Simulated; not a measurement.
SnO$_{2}$

```
CELL_PARAMETERS angstrom
3.53247 2.03947 -2.88568
0.00000 4.07895 2.88568
3.53247 -2.03947 2.88568
ATOMIC_POSITIONS crystal
Sn 0.50000 0.00000 0.00000
Sn 0.00000 0.50000 0.00000
Sn 0.00000 0.00000 0.50000
Sn 0.50000 0.50000 0.50000
O 0.25002 0.24998 0.24998
O 0.75002 0.74998 0.24998
O 0.75002 0.24998 0.74998
O 0.25002 0.74998 0.74998
O 0.74998 0.25002 0.25002
O 0.24998 0.75002 0.25002
O 0.24998 0.25002 0.75002
O 0.74998 0.75002 0.75002
```

Space group Fm-3m (the run itself found R-3m); a cell that goes back to a database of computed crystals (as listed there, or changed since), not necessarily the ambient phase; computed pressure about 20 GPa in this cell.

Theory: Kohn-Sham DFT of a periodic cell, PBE, built-in PAW.

Core electrons are frozen (PAW), and the valence fields are smoothed inside the atomic spheres.

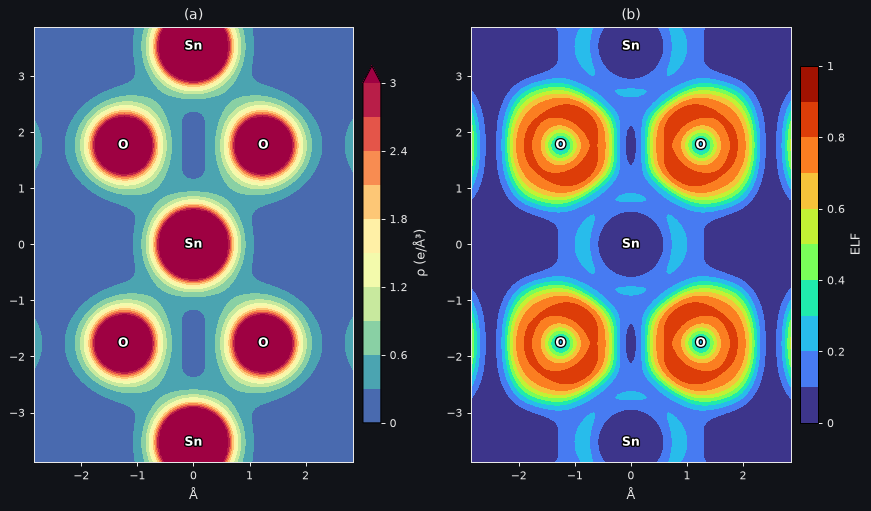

Figure 1. (a) valence charge density (pseudo); (b) electron localisation function on the (11̄0) plane of the conventional cell.

**Interpret the plot.**

- Atoms in the plane: Sn and O.
- Sn–O (2.16 Å): ρ is about 0.54 e/Å³ halfway; the ELF peaks at about 0.85 in the valence shell of O, 0.6 Å from its nucleus, and is about 0.25 at the midpoint: no shared electron pair shows on this line.
- Between the atoms the lowest density in this plane is 0.02 e/Å³.

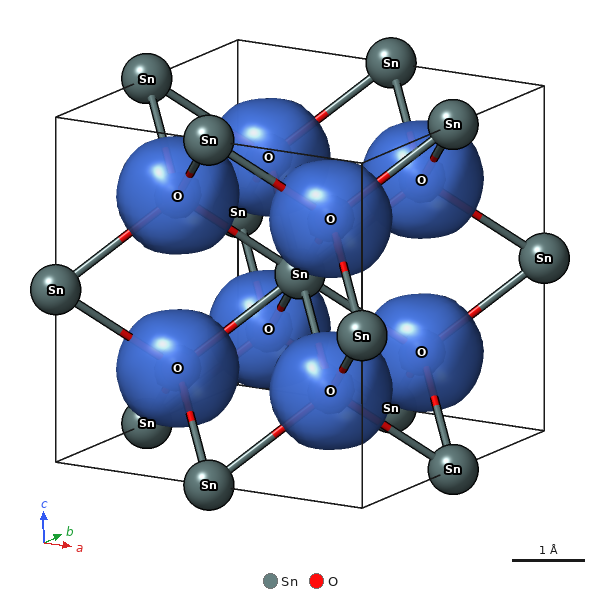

Figure 2. Isosurface of the ELF at 0.65 (blue), seen at an oblique angle. Only the valence region is drawn (cores and ρ < 0.01 e/Å³ removed). Sticks mark near contacts.

**What do the ELF domains correspond to?**

At this value the surface marks out eight regions wrapped around O (the valence shell of each), counted in one cell of 12 atoms. Regions shared between cells count once.

**Does the calculation make it a metal, or give it a gap?**

It is gapped, with a Kohn–Sham gap of 0.73 eV on the k-point mesh, an upper bound to the gap of this method.

Timing: the PBE cell relaxation behind this (3 atoms in its input) took 54 s of wall time on 2 threads of Arm Neoverse V1, with a peak memory of 0.38 GiB. Command: `dft run input.yaml --threads 2 --pin off --max-ram 5632MiB --backend cpu --events-out ev --progress --plain --runs-dir out`. The host was shared, and the program was a development build.
